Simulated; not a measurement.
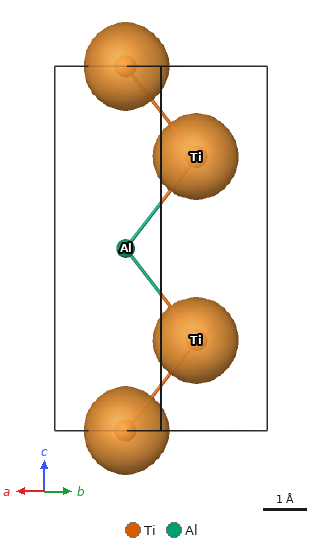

The picture shows: Ti3Al. Isosurface of the valence charge density (pseudo) at 0.4 e/Å³ (orange), seen along [110]. Sticks mark near contacts.

Space group P-6m2; a point of a scan over the structure, not its minimum; a cell that goes back to a database of computed crystals (as listed there, or changed since), not necessarily the ambient phase; computed pressure about 12 GPa in this cell; computed without spin polarisation; PAW files of the earlier set (soft_1).

Computed with DFT PBEsol, scalar-relativistic, plane waves, PAW.

In a PAW calculation such maps are meaningful between the atoms, not at the nuclei.

Input

```
crystal:
  lattice:
    - [2.8736102185, 0.0, 0.0]
    - [-1.4368051093, 2.4886194499, 0.0]
    - [0.0, 0.0, 8.5354844322]
  atoms:
    - { symbol: Ti, position: [0.6666666667, 0.3333333333, 0.0] }
    - { symbol: Ti, position: [0.3333333333, 0.6666666667, 0.7511732072] }
    - { symbol: Ti, position: [0.3333333333, 0.6666666667, 0.2488267928] }
    - { symbol: Al, position: [0.6666666667, 0.3333333333, 0.5] }
basis:
  ecutwfc: 520.0
kpoints:
  mp_grid: { grid: [18, 18, 6] }
hamiltonian:
  xc: pbesol
  pseudopotentials: { kind: paw, paw: { folder: soft_1 } }
scf:
  occupations: { method: gaussian, width: 0.15 }
output:
  forces: true
  stress: true
  eigenvalues: true
  write_density: true
  write_potential: true
  elf: true
  volumetric_format: npy
```

Launched as:

```sh
dft run input.yaml --threads 2 --pin off --max-ram 4096MiB --backend cpu --events-out ev --progress --plain --runs-dir out
```

Below, planes, directions and counts refer to the conventional cell (a = 2.87 Å, b = 2.87 Å, c = 8.54 Å, α = 90.00°, β = 90.00°, γ = 120.00°).

> What does this surface tell about the bonding?

At this value the density breaks into separate islands; it holds about 70 % of the electrons treated as valence (semicore included). It bridges none of the near contacts. It is pinched off along the sampled Ti–Ti (2.70 Å), Ti–Al (2.71 Å), Al–Al (2.87 Å) and Ti–Ti (2.87 Å) contacts. On the grid the lowest density along these lines, outside the cores, is 0.23 e/Å³ (Ti–Ti, 2.70 Å), 0.24 e/Å³ (Ti–Al, 2.71 Å), 0.2 e/Å³ (Al–Al, 2.87 Å) and 0.21 e/Å³ (Ti–Ti, 2.87 Å).

Time and hardware: the PBEsol single point behind this (4 atoms in its input) took 30 s on 2 threads of Arm Neoverse N1, with a peak memory of 0.49 GiB. The host was shared with other jobs. The program was a development build.
